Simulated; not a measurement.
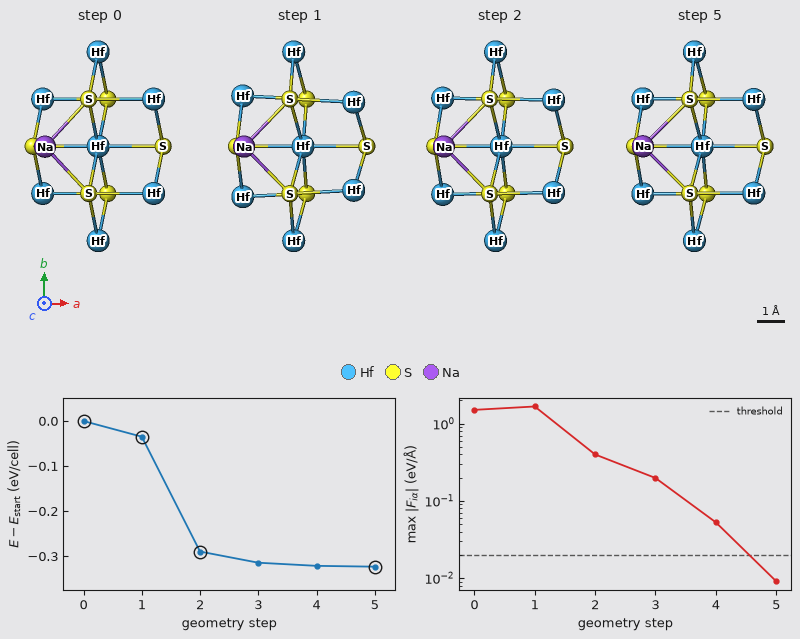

Frames of a relaxation of a defect cell of composition NaHf4S8 (cell charge +1), marked on the history of the run. Style: ball-and-stick. Shown: the atoms within 4.2 Å of the atom that moves most (axes of the conventional cell (2 times the calculation's cell)), along the c axis. Lengths and directions refer to the drawn axes.

Case: Na interstitial, charge +1, atoms relaxed.

Theory: DFT PBE+D3(BJ), scalar-relativistic, plane waves, PAW. Settings: plane-wave cutoff 420 eV; k-point mesh 3 × 3 × 3; occupations gaussian; smearing width 0.02 eV; no spin polarisation; atoms relaxed in a fixed cell; force threshold 0.02 eV/Å; at most 60 steps.

What happens along the run?

Answer. The atom that moves furthest is a Hf atom (0.19 Å along [3 0 1]). By element the largest moves are Hf 0.19 Å, Na 0.08 Å, S 0.08 Å. The cell stays as it was. Among the contacts that change: Hf–Na 2.818 → 3.062 Å, Hf–S 2.541 → 2.632 Å, Na–S 2.453 → 2.544 Å, Hf–S 2.541 → 2.463 Å. Bond angles that change, for instance: S–Hf–S 180.0° → 172.7°, S–Hf–S 90.4° → 95.8°, Hf–S–Na 67.5° → 72.1°. After 5 geometry steps the energy has fallen by 0.323 eV per cell of the calculation. The largest force component goes from 1.5 to 0.0091 eV/Å. From step 0 to 1: a Hf atom moves most (0.19 Å), energy −34.7 meV per cell of the calculation. From step 1 to 2: Hf atoms move most (0.09 Å), energy −0.255 eV per cell of the calculation. From step 2 to 5: a Hf atom moves most (0.07 Å), energy −33.5 meV per cell of the calculation.

```tsv
step	E − E(0), meV/atom	largest force component, eV/Å
0	0.00	1.5091
1	-2.67	1.6691
2	-22.27	0.3990
3	-24.17	0.1979
4	-24.71	0.0527
5	-24.85	0.0091
```

Limits of the set-up: the periodic images lie only 6.8 Å apart, so the values are limited by the cell's size; the cell is charged, on a uniform background, and energies carry no finite-size correction.

Time and hardware: a run of the PBE+D3(BJ) relaxation behind this (13 atoms in its input) took 37 s of wall time on 4 threads of Intel Xeon Platinum 8488C (Sapphire Rapids), with a peak memory of 1 GiB. Command: `dft run input.yaml --threads 4 --pin off --max-ram 8192MiB --backend cpu --events-out ev --progress --plain --runs-dir out`. The host was shared with other jobs. The program was a development build.
